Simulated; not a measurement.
A structure file:

```xyz
2
Lattice="2.9000 0.0000 0.0000 0.0000 2.9000 0.0000 0.0000 0.0000 2.9000" Properties=species:S:1:pos:R:3 pbc="T T T"
Mn    0.0000    0.0000    0.0000
V     1.4500    1.4500    1.4500
```

> What does this file describe?

The structure is one of MnV. It takes space group Pm-3m (No. 221) on a primitive cubic lattice. The prototype is caesium chloride (CsCl, B2) type. In the cell are 1 Mn, 1 V, which makes 1 formula unit. Around each Mn lie eight V in a cubic arrangement at 2.51 Å. Around each V lie eight Mn in a cubic arrangement at 2.51 Å. Some metal-metal contacts may not be counted. The bonds build a three-dimensional framework.

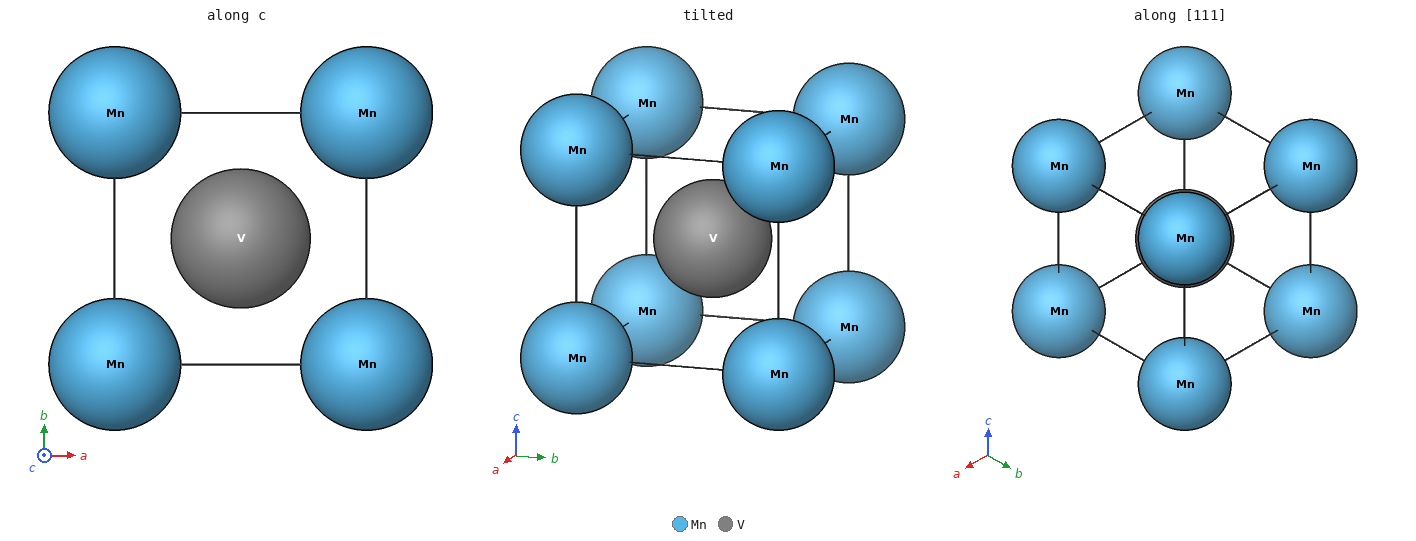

Spheres-only drawing of the structure, looking along the c axis, slightly off an axis and along [111]. Atoms at the boundary of the conventional unit cell (the box) are drawn once for each face, edge or corner they touch.

It goes back to a structure as deposited in the Crystallography Open Database. Earlier steps of the study may have refined or changed the cell and positions. It was the input of a calculation with the program.

At this level of theory the cell isn't at rest (stretched, at -22 GPa), so its distances can differ from those at equilibrium, the more so the softer the solid.

The run behind this (4 atoms in its input) took 15 s on 2 threads of Arm Neoverse V2, with a peak memory of 0.42 GiB. The command was `dft run input.yaml --threads 2 --pin off --max-ram 6144MiB --backend cpu --events-out ev --progress --plain --runs-dir out`. The host was shared, so the time is rough. The program was a development build.
